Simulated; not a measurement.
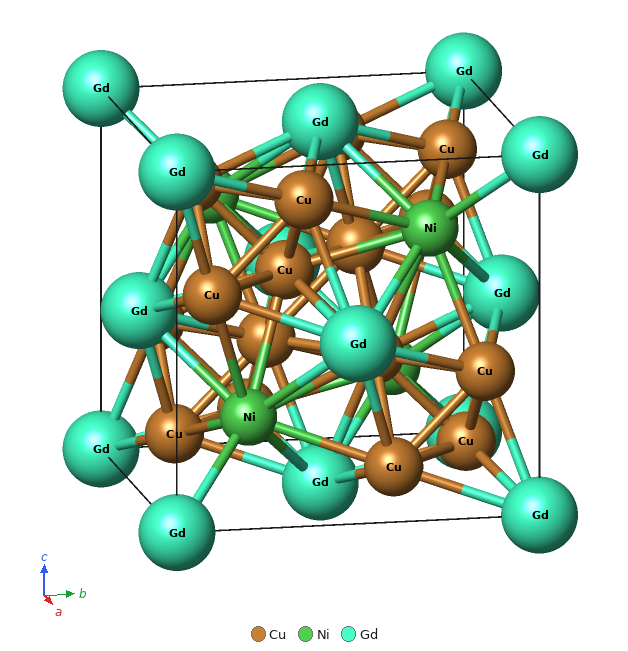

A ball-and-stick rendering, viewed slightly off an axis. One conventional unit cell is framed, with atoms on its boundary repeated.

Size of the cell: a = 7.03 Å, b = 7.03 Å, c = 7.03 Å, α = 90.00°, β = 90.00°, γ = 90.00°.

The composition is GdCu4Ni.

To which lattice type does it belong?

Answer. Face-centred cubic.

Give the coordination environment of Cu.

Answer. Each Cu has six Cu, three Ni and three Gd (about 2.5 Å to Cu, 2.9 Å to Ni, 2.9 Å to Gd).

What is the topology of the bonding, in broad terms?

Answer. The bonds build a three-dimensional framework.

The structure was taken from a structure based on an entry of the Materials Project, with elements exchanged, so it need not be a known form of the compound. Earlier steps of the study, as a rule a relaxation of our own, may have changed the cell and positions, so they can lie some per cent off the listed ones. It was the input of a calculation with the program.

The PBE single point behind this (24 atoms in its input) took 44 s (wall time) on 8 threads of Intel Xeon 6975P-C (Granite Rapids), with a peak memory of 4.5 GiB. The host was shared, so the time is rough. The program was a development build.
